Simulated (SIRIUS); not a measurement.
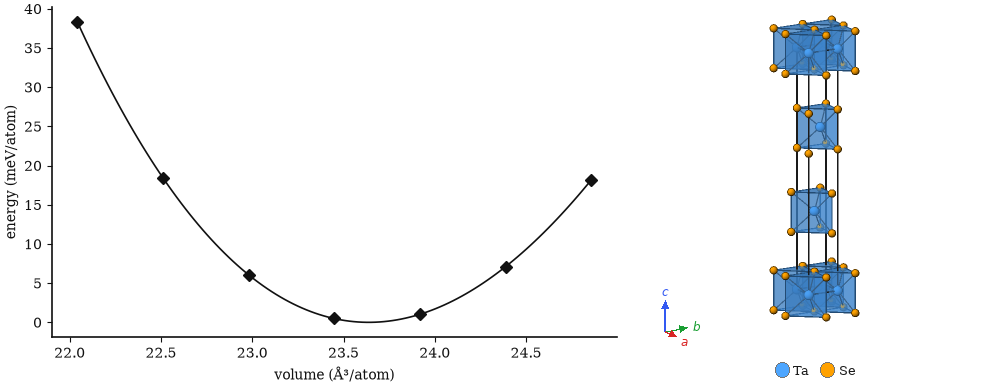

The plot gives the computed energy against volume for TaSe₂, space group R3m (No. 160). The conventional cell is drawn beside the plot.

Structure:
```yaml
crystal:
  lattice:
    - [1.73590, 1.00222, 6.73927]
    - [-1.73590, 1.00222, 6.73927]
    - [0.00000, -2.00445, 6.73927]
  atoms:
    - { symbol: Ta, position: [0.99994, 0.99994, 0.99994] }
    - { symbol: Se, position: [0.58417, 0.58417, 0.58417] }
    - { symbol: Se, position: [0.74889, 0.74889, 0.74889] }
```

Computed with SIRIUS 7.12.0: all-electron LAPW DFT, no spin polarisation; energies at scaled volumes of the given cell, shape and fractions fixed, counted from the fit's minimum, third-order Birch-Murnaghan fit. Level: PBE.

| setting | value |
| --- | --- |
| k mesh | 9×9×9 |
| occupations | Fermi–Dirac |
| smearing width | 0.05 eV |
| potentials | all electron FP LAPW |
| program settings | basis apw+lo standard, gk cutoff 3.73 1/bohr, pw cutoff 20 1/bohr |

How stiff is the solid, and where is its volume at rest?

A third-order Birch–Murnaghan fit gives V0 = 23.64 Å³/atom, B0 = 101 GPa and B′ = 4.2.

Keep in mind: shape and atomic fractions are frozen while scaling, which makes layered, chain and framework solids too stiff.

The PBE equation of state behind this (3 atoms in its input) took 37 min of wall time on 2 threads of Arm Neoverse V2. The host was shared with other jobs.
